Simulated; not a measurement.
**Geometry relaxation of Ti4H (part 1 of 2)**

The run: geometry relaxation of Ti4H (slab, 5 atoms in the cell). Method and program: DFT r2SCAN, scalar-relativistic, plane waves, PAW, no spin polarisation.

The structure derives from an entry of the Crystallography Open Database. The input holds or restrains some coordinates. It belongs to a series of runs on one base structure; here: H put at a top Ti site. Figures and captions count atoms from 1; the log counts them from 0 in places.

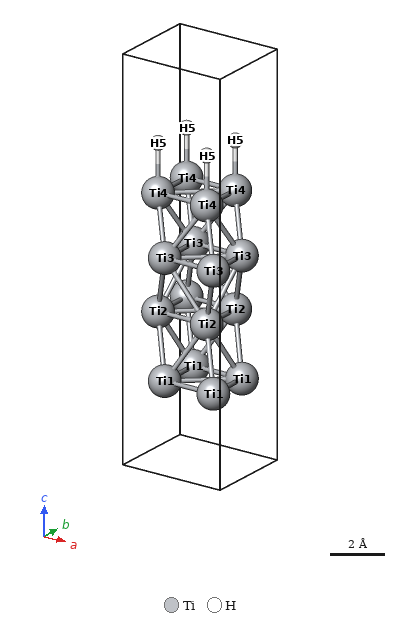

Fig. 1: The structure as given in the input (ball-and-stick view of the 2 × 2 repeat of the cell, with the vacuum cut short, seen slightly off an axis; atoms are numbered from 1 in the order of the input). An atom can appear more than once, as a periodic image.

### Input
```yaml
crystal:
  lattice:
    - [2.9357969427, 0.0, 0.0]
    - [-1.4678984714, 2.5424747328, 0.0]
    - [0.0, 0.0, 25.9542893585]
  atoms:
    - { symbol: Ti, position: [0.6666666667, 0.3333333333, 0.3274988532] }
    - { symbol: Ti, position: [0.3333333333, 0.6666666667, 0.4168134332] }
    - { symbol: Ti, position: [0.6666666667, 0.3333333333, 0.5098111355] }
    - { symbol: Ti, position: [0.3333333333, 0.6666666667, 0.5928273832] }
    - { symbol: H, position: [0.3333333333, 0.6666666667, 0.6668035947] }
basis:
  ecutwfc: 500
kpoints:
  mp_grid: { grid: [12, 12, 1] }
hamiltonian:
  xc: r2scan
scf:
  occupations: { method: gaussian, width: 0.1 }
output:
  forces: true
  eigenvalues: true
  write_density: true
  write_potential: true
  elf: true
  volumetric_format: npy
relax:
  adjacent_minimum: "off"
  f_tol: 0.03
  max_steps: 70
  constraints: [{ sites: [0, 1] }]
efield:
  axis: 3
  dipole_correction: true
  ramp_width: 0.04
```

Machine: 1 thread of Intel Xeon @ 2.50GHz (Skylake/Cascade Lake), 64 GiB of memory available, shared host.

Launched with:
```bash
dft run input.yaml --threads 1 --pin off --max-ram 2560MiB --backend cpu --events-out ev --progress --plain --runs-dir out
```

### The program's output
```
Engine: dft, x86_64-unknown-linux-gnu
Pseudopotentials: kind: paw
Pseudopotential: Ti, paw, valence charge 12, recommended cutoff 500 eV (meta_gga), Ti.paw
Pseudopotential: H, paw, valence charge 1, recommended cutoff 500 eV (meta_gga), H.paw
Functional definition: r2SCAN
  parameter k0 = 0.174
  parameter k1 = 0.065
  parameter a1 = 4.9479
  exchange = r2scan_x(k0 = k0, k1 = k1, a1 = a1)
  correlation = r2scan_c
Crystal: 5 atoms, lattice volume = 193.728 Å³
Basis set: ecut = 500 eV, 4991 PW (Γ), exchange–correlation on 96×96×768 points (64 copies of the dense FFT grid, shifted against one another)
Bands: 30, of which v1, the nominal top of the filled ones, is band 25 counted from 1 (24 counted from 0)
Symmetry: 6 space group operations
Space group: P3m1 (ITA 156), of the structure as read, at distance tolerance 5.8e-5 Å
k-points: 19 of 144 (time reversal used)
Non-local potential: Ti, projectors of the file, l = 0: 3, l = 1: 2, l = 2: 3, l = 3: 1
Non-local potential: H, projectors of the file, l = 0: 2, l = 1: 1
PAW form: soft (Blöchl's): semilocal exchange-correlation on the pseudo side does not see the compensation charge
PAW frozen core: Ti, regenerated for the run's functional (the file was generated under x = pbe(κ = 0.804, μ = 0.2195149727645171), c = pbe(β = 0.06672455060314922))
PAW one-centre angular grid: Ti, 590 points (default); XC on 160 Gauss nodes
PAW one-centre angular grid: H, 302 points (default); XC on 160 Gauss nodes
Initial density: superposition of atomic densities (neutral atoms: chi_scale 0, normalization atom), corrected by the library's trained network
Initial wavefunctions: pseudopotential atomic-orbital guess
Functional: x = r2scan, c = r2scan; τ floored in thin density (d = 2e-4 eV/Å³)
SCF iter   1: F=—  HF=-10030.609020 eV  |F-HF|=—  |Δ(HF+E_count)|=         —  Δρ=1.23e-2  dr2=5.05e-1  dr2_τ=3.79e-2  ethr=1.77e-3  p=-0.110 e·Å  D=-1.03e-1 V/Å  ΔV_dip=2.67 eV  dr2_dipole=8.58e-3  V_vac-E_F(+/−)=6.64/3.97 eV  ⟨swp⟩=8.6  Hψ=2739  notcnv=0
efield: sawtooth ramp at fractional position 0.9772 (placed from the atoms, in the widest stretch of the axis that holds none; the zero of the levels goes with the place), width 0.0400; the density the first Hamiltonian is built on has a dipole p = -0.110 e·Å; the dipole correction subtracts the counter field D = -1.03e-1 V/Å, which shifts the + side's vacuum level by +2.67 eV against the − side's; the planar-averaged density in the ramp window peaks in size at 4.0e-5 e/Å³
preconditioner: auto → LDOS  [metal: Δε(μ)=0.029 eV  Ē_g=2.530 eV  σ=0.100 eV  W_gap=0.16  n_scr=16 (ndim 8)  ℏωp=11.0 eV  f_vac=0.542  D(μ)=7.03/eV (n_scr^D=50)  β→1.0]
SCF iter   2: F=—  HF=-10030.682682 eV  |F-HF|=—  |Δ(HF+E_count)|=   7.37e-2  Δρ=8.72e-3  dr2=2.28e-1  dr2_τ=1.42e-2  ethr=1.03e-3  p=-0.096 e·Å  D=-9.00e-2 V/Å  ΔV_dip=2.34 eV  dr2_dipole=4.44e-2  V_vac-E_F(+/−)=6.79/4.45 eV  ⟨swp⟩=3.3  Hψ=1383  notcnv=0  defer=6
SCF iter   3: F=—  HF=-10030.674093 eV  |F-HF|=—  |Δ(HF+E_count)|=   8.59e-3  Δρ=1.80e-3  dr2=4.23e-2  dr2_τ=2.15e-4  ethr=4.66e-4  p=-0.094 e·Å  D=-8.80e-2 V/Å  ΔV_dip=2.28 eV  dr2_dipole=1.92e-2  V_vac-E_F(+/−)=6.68/4.39 eV  ⟨swp⟩=3.5  Hψ=1168  notcnv=0  defer=6
SCF iter   4: F=—  HF=-10030.674645 eV  |F-HF|=—  |Δ(HF+E_count)|=   5.52e-4  Δρ=1.03e-3  dr2=4.03e-3  dr2_τ=1.02e-4  ethr=8.63e-5  p=-0.086 e·Å  D=-8.04e-2 V/Å  ΔV_dip=2.09 eV  dr2_dipole=3.96e-4  V_vac-E_F(+/−)=6.63/4.54 eV  ⟨swp⟩=2.1  Hψ=704  notcnv=0  defer=6
SCF iter   5: F=—  HF=-10030.674966 eV  |F-HF|=—  |Δ(HF+E_count)|=   3.21e-4  Δρ=3.15e-4  dr2=4.41e-4  dr2_τ=2.52e-5  ethr=8.22e-6  p=-0.086 e·Å  D=-8.02e-2 V/Å  ΔV_dip=2.08 eV  dr2_dipole=8.11e-6  V_vac-E_F(+/−)=6.63/4.55 eV  ⟨swp⟩=2.7  Hψ=734  notcnv=0  defer=6
SCF iter   6: F=—  HF=-10030.674962 eV  |F-HF|=—  |Δ(HF+E_count)|=   4.05e-6  Δρ=1.13e-4  dr2=6.16e-5  dr2_τ=1.09e-6  ethr=9.00e-7  p=-0.085 e·Å  D=-7.98e-2 V/Å  ΔV_dip=2.07 eV  dr2_dipole=2.06e-5  V_vac-E_F(+/−)=6.63/4.56 eV  ⟨swp⟩=2.2  Hψ=733  notcnv=0  defer=6
SCF iter   7: F=—  HF=-10030.675000 eV  |F-HF|=—  |Δ(HF+E_count)|=   3.87e-5  Δρ=6.46e-5  dr2=2.51e-5  dr2_τ=4.54e-7  ethr=4.59e-8  p=-0.085 e·Å  D=-7.94e-2 V/Å  ΔV_dip=2.06 eV  dr2_dipole=1.19e-6  V_vac-E_F(+/−)=6.63/4.57 eV  ⟨swp⟩=20.2  Hψ=6483  notcnv=0
SCF iter   8: F=-10030.674993 eV  HF=-10030.675003 eV  |F-HF|=9.91e-6  |Δ(HF+E_count)|=   2.32e-6  Δρ=2.97e-5  dr2=1.05e-5  dr2_τ=7.76e-8  ethr=4.59e-8  p=-0.085 e·Å  D=-7.92e-2 V/Å  ΔV_dip=2.05 eV  dr2_dipole=1.31e-6  V_vac-E_F(+/−)=6.63/4.58 eV  ⟨swp⟩=14.5  Hψ=5461  notcnv=0
SCF 1 converged in 8 iterations: F = -10030.674993 eV  dr2 = 1.05e-5
  greatest PAW one-centre occupation: 1.000 electrons in one spin orbital (limit 2), on the Ti atom at site 0 (counted from 0), in its partial waves of l = 1
relax step   1: F+E_penalty+E_count = -10030.67499279 eV  Δ(F+E_penalty+E_count) = +0.000e0 eV  max|allowed force component| = 1.837e0 eV/Å  Δτ_max = 0.0000 Å  (8 SCF iters, dr2 threshold 2.25e-5 eV, accepted)
Initial density: handed on by an earlier stage of this run
Initial wavefunctions: those handed on with the density
SCF iter   1: F=—  HF=-10030.316604 eV  |F-HF|=—  |Δ(HF+E_count)|=         —  Δρ=1.96e-2  dr2=2.61e0  dr2_τ=1.58e0  ethr=3.10e-3  p=-0.085 e·Å  D=-7.92e-2 V/Å  ΔV_dip=2.05 eV  dr2_dipole=5.85e-1  V_vac-E_F(+/−)=6.69/4.63 eV  ⟨swp⟩=5.6  Hψ=1973  notcnv=0  defer=1
efield: sawtooth ramp at fractional position 0.9772 (handed on by an earlier solve), width 0.0400; the density the first Hamiltonian is built on has a dipole p = -0.085 e·Å; the dipole correction subtracts the counter field D = -7.92e-2 V/Å, which shifts the + side's vacuum level by +2.05 eV against the − side's; the planar-averaged density in the ramp window peaks in size at 6.9e-7 e/Å³
preconditioner: auto → LDOS  [metal: Δε(μ)=0.042 eV  Ē_g=2.525 eV  σ=0.100 eV  W_gap=0.23  n_scr=16 (ndim 8)  ℏωp=11.0 eV  f_vac=0.546  D(μ)=6.74/eV (n_scr^D=38)  β→1.0]
SCF iter   2: F=—  HF=-10030.784383 eV  |F-HF|=—  |Δ(HF+E_count)|=   4.68e-1  Δρ=9.70e-3  dr2=2.21e0  dr2_τ=2.36e-2  ethr=3.10e-3  p=-0.076 e·Å  D=-7.13e-2 V/Å  ΔV_dip=1.85 eV  dr2_dipole=5.23e-1  V_vac-E_F(+/−)=6.45/4.60 eV  ⟨swp⟩=2.7  Hψ=1016  notcnv=0  defer=4
SCF iter   3: F=—  HF=-10030.729136 eV  |F-HF|=—  |Δ(HF+E_count)|=   5.52e-2  Δρ=3.80e-3  dr2=2.14e-1  dr2_τ=1.07e-3  ethr=3.10e-3  p=-0.076 e·Å  D=-7.05e-2 V/Å  ΔV_dip=1.83 eV  dr2_dipole=8.16e-2  V_vac-E_F(+/−)=6.40/4.57 eV  ⟨swp⟩=2.2  Hψ=757  notcnv=0  defer=4
SCF iter   4: F=—  HF=-10030.732856 eV  |F-HF|=—  |Δ(HF+E_count)|=   3.72e-3  Δρ=2.00e-3  dr2=2.61e-2  dr2_τ=6.28e-4  ethr=4.37e-4  p=-0.075 e·Å  D=-6.97e-2 V/Å  ΔV_dip=1.81 eV  dr2_dipole=6.96e-3  V_vac-E_F(+/−)=6.36/4.56 eV  ⟨swp⟩=2.1  Hψ=784  notcnv=0  defer=4
SCF iter   5: F=—  HF=-10030.731438 eV  |F-HF|=—  |Δ(HF+E_count)|=   1.42e-3  Δρ=4.23e-4  dr2=1.17e-3  dr2_τ=1.32e-5  ethr=5.32e-5  p=-0.075 e·Å  D=-7.00e-2 V/Å  ΔV_dip=1.82 eV  dr2_dipole=4.65e-4  V_vac-E_F(+/−)=6.37/4.55 eV  ⟨swp⟩=2.2  Hψ=749  notcnv=0  defer=4
SCF iter   6: F=—  HF=-10030.731597 eV  |F-HF|=—  |Δ(HF+E_count)|=   1.58e-4  Δρ=1.83e-4  dr2=2.79e-4  dr2_τ=3.55e-6  ethr=2.40e-6  p=-0.076 e·Å  D=-7.07e-2 V/Å  ΔV_dip=1.84 eV  dr2_dipole=5.22e-5  V_vac-E_F(+/−)=6.38/4.55 eV  ⟨swp⟩=2.5  Hψ=767  notcnv=0  defer=4
SCF iter   7: F=-10030.731579 eV  HF=-10030.731596 eV  |F-HF|=1.68e-5  |Δ(HF+E_count)|=   5.90e-7  Δρ=5.84e-5  dr2=2.67e-5  dr2_τ=3.22e-7  ethr=2.04e-7  p=-0.076 e·Å  D=-7.07e-2 V/Å  ΔV_dip=1.83 eV  dr2_dipole=3.70e-6  V_vac-E_F(+/−)=6.38/4.55 eV  ⟨swp⟩=16.2  Hψ=5818  notcnv=0
the search or the solves at the SCF's close seem to have found levels that the self-consistency loop had missed (the run counts 1). By its estimate they hold under 1e-12 electrons; where the run keeps them, the occupations were computed again with them
SCF 2 converged in 7 iterations: F = -10030.731579 eV  dr2 = 2.67e-5
relax step   2: F+E_penalty+E_count = -10030.73157919 eV  Δ(F+E_penalty+E_count) = -5.659e-2 eV  max|allowed force component| = 1.889e0 eV/Å  Δτ_max = 0.1902 Å  (7 SCF iters, dr2 threshold 1.00e-4 eV, accepted)
iter 1 solved again at ethr=2.75e-3 eV; its pass at ethr=3.10e-3 eV (dr2=1.35e0 eV) is discarded
SCF iter   1: F=—  HF=-10030.815630 eV  |F-HF|=—  |Δ(HF+E_count)|=         —  Δρ=8.40e-3  dr2=1.28e0  dr2_τ=1.36e-1  ethr=2.75e-3  p=-0.076 e·Å  D=-7.07e-2 V/Å  ΔV_dip=1.83 eV  dr2_dipole=3.81e-1  V_vac-E_F(+/−)=6.36/4.53 eV  ⟨swp⟩=1.0  Hψ=1986  notcnv=0  defer=3
efield: sawtooth ramp at fractional position 0.9772 (handed on by an earlier solve), width 0.0400; the density the first Hamiltonian is built on has a dipole p = -0.076 e·Å; the dipole correction subtracts the counter field D = -7.07e-2 V/Å, which shifts the + side's vacuum level by +1.83 eV against the − side's; the planar-averaged density in the ramp window peaks in size at 1.3e-6 e/Å³
preconditioner: auto → LDOS  [metal: Δε(μ)=0.032 eV  Ē_g=2.493 eV  σ=0.100 eV  W_gap=0.18  n_scr=16 (ndim 8)  ℏωp=11.0 eV  f_vac=0.545  D(μ)=6.60/eV (n_scr^D=26)  β→1.0]
SCF iter   2: F=—  HF=-10030.860345 eV  |F-HF|=—  |Δ(HF+E_count)|=   4.47e-2  Δρ=2.82e-3  dr2=7.04e-2  dr2_τ=4.74e-3  ethr=2.61e-3  p=-0.093 e·Å  D=-8.73e-2 V/Å  ΔV_dip=2.26 eV  dr2_dipole=9.14e-3  V_vac-E_F(+/−)=6.83/4.56 eV  ⟨swp⟩=2.2  Hψ=658  notcnv=0  defer=3
SCF iter   3: F=—  HF=-10030.858465 eV  |F-HF|=—  |Δ(HF+E_count)|=   1.88e-3  Δρ=1.49e-3  dr2=1.79e-2  dr2_τ=1.96e-4  ethr=1.44e-4  p=-0.079 e·Å  D=-7.33e-2 V/Å  ΔV_dip=1.90 eV  dr2_dipole=1.37e-3  V_vac-E_F(+/−)=6.44/4.54 eV  ⟨swp⟩=2.3  Hψ=838  notcnv=0  defer=4
SCF iter   4: F=—  HF=-10030.857503 eV  |F-HF|=—  |Δ(HF+E_count)|=   9.62e-4  Δρ=2.69e-4  dr2=1.54e-3  dr2_τ=8.04e-6  ethr=3.65e-5  p=-0.083 e·Å  D=-7.73e-2 V/Å  ΔV_dip=2.01 eV  dr2_dipole=5.04e-4  V_vac-E_F(+/−)=6.55/4.54 eV  ⟨swp⟩=2.0  Hψ=700  notcnv=0  defer=4
SCF iter   5: F=—  HF=-10030.857463 eV  |F-HF|=—  |Δ(HF+E_count)|=   4.02e-5  Δρ=1.19e-4  dr2=9.11e-5  dr2_τ=1.07e-6  ethr=2.04e-7  p=-0.083 e·Å  D=-7.73e-2 V/Å  ΔV_dip=2.01 eV  dr2_dipole=1.73e-6  V_vac-E_F(+/−)=6.55/4.54 eV  ⟨swp⟩=17.8  Hψ=6211  notcnv=0
SCF iter   6: F=-10030.857450 eV  HF=-10030.857463 eV  |F-HF|=1.37e-5  |Δ(HF+E_count)|=   4.17e-7  Δρ=3.58e-5  dr2=1.33e-5  dr2_τ=1.49e-7  ethr=1.86e-7  p=-0.083 e·Å  D=-7.78e-2 V/Å  ΔV_dip=2.02 eV  dr2_dipole=3.09e-6  V_vac-E_F(+/−)=6.56/4.54 eV  ⟨swp⟩=16.4  Hψ=6215  notcnv=0
SCF 3 converged in 6 iterations: F = -10030.857450 eV  dr2 = 1.33e-5
relax step   3: F+E_penalty+E_count = -10030.85744966 eV  Δ(F+E_penalty+E_count) = -1.259e-1 eV  max|allowed force component| = 2.985e-1 eV/Å  Δτ_max = 0.1046 Å  (6 SCF iters, dr2 threshold 1.00e-4 eV, accepted)
SCF iter   1: F=—  HF=-10030.824494 eV  |F-HF|=—  |Δ(HF+E_count)|=         —  Δρ=2.76e-3  dr2=2.68e-2  dr2_τ=6.45e-2  ethr=2.48e-3  p=-0.083 e·Å  D=-7.78e-2 V/Å  ΔV_dip=2.02 eV  dr2_dipole=2.90e-4  V_vac-E_F(+/−)=6.56/4.54 eV  ⟨swp⟩=2.6  Hψ=1005  notcnv=0  defer=2
efield: sawtooth ramp at fractional position 0.9772 (handed on by an earlier solve), width 0.0400; the density the first Hamiltonian is built on has a dipole p = -0.083 e·Å; the dipole correction subtracts the counter field D = -7.78e-2 V/Å, which shifts the + side's vacuum level by +2.02 eV against the − side's; the planar-averaged density in the ramp window peaks in size at 1.5e-6 e/Å³
preconditioner: auto → LDOS  [metal: Δε(μ)=0.021 eV  Ē_g=2.483 eV  σ=0.100 eV  W_gap=0.12  n_scr=16 (ndim 8)  ℏωp=11.0 eV  f_vac=0.546  D(μ)=7.62/eV (n_scr^D=76)  β→1.0]
SCF iter   2: F=—  HF=-10030.861347 eV  |F-HF|=—  |Δ(HF+E_count)|=   3.69e-2  Δρ=1.03e-3  dr2=1.37e-2  dr2_τ=1.74e-4  ethr=5.48e-5  p=-0.085 e·Å  D=-7.89e-2 V/Å  ΔV_dip=2.05 eV  dr2_dipole=3.68e-3  V_vac-E_F(+/−)=6.59/4.54 eV  ⟨swp⟩=2.0  Hψ=1219  notcnv=0  defer=3
SCF iter   3: F=—  HF=-10030.861405 eV  |F-HF|=—  |Δ(HF+E_count)|=   5.75e-5  Δρ=4.52e-4  dr2=1.40e-3  dr2_τ=1.01e-5  ethr=2.79e-5  p=-0.084 e·Å  D=-7.80e-2 V/Å  ΔV_dip=2.02 eV  dr2_dipole=3.13e-4  V_vac-E_F(+/−)=6.57/4.55 eV  ⟨swp⟩=1.9  Hψ=661  notcnv=0  defer=3
SCF iter   4: F=—  HF=-10030.861487 eV  |F-HF|=—  |Δ(HF+E_count)|=   8.18e-5  Δρ=2.71e-4  dr2=9.88e-4  dr2_τ=1.30e-5  ethr=2.86e-6  p=-0.084 e·Å  D=-7.80e-2 V/Å  ΔV_dip=2.03 eV  dr2_dipole=3.31e-4  V_vac-E_F(+/−)=6.57/4.55 eV  ⟨swp⟩=2.8  Hψ=957  notcnv=0  defer=3
SCF iter   5: F=—  HF=-10030.861433 eV  |F-HF|=—  |Δ(HF+E_count)|=   5.37e-5  Δρ=6.97e-5  dr2=1.47e-4  dr2_τ=7.05e-7  ethr=2.02e-6  p=-0.083 e·Å  D=-7.77e-2 V/Å  ΔV_dip=2.02 eV  dr2_dipole=5.78e-5  V_vac-E_F(+/−)=6.57/4.55 eV  ⟨swp⟩=1.8  Hψ=719  notcnv=0  defer=3
SCF iter   6: F=-10030.861433 eV  HF=-10030.861437 eV  |F-HF|=3.03e-6  |Δ(HF+E_count)|=   3.60e-6  Δρ=2.70e-5  dr2=3.42e-6  dr2_τ=1.34e-7  ethr=1.14e-8  p=-0.083 e·Å  D=-7.76e-2 V/Å  ΔV_dip=2.01 eV  dr2_dipole=9.66e-7  V_vac-E_F(+/−)=6.57/4.55 eV  ⟨swp⟩=17.4  Hψ=5515  notcnv=0
SCF 4 converged in 6 iterations: F = -10030.861433 eV  dr2 = 3.42e-6
relax step   4: F+E_penalty+E_count = -10030.86143349 eV  Δ(F+E_penalty+E_count) = -3.984e-3 eV  max|allowed force component| = 3.940e-2 eV/Å  Δτ_max = 0.0327 Å  (6 SCF iters, dr2 threshold 5.57e-6 eV, accepted)
```
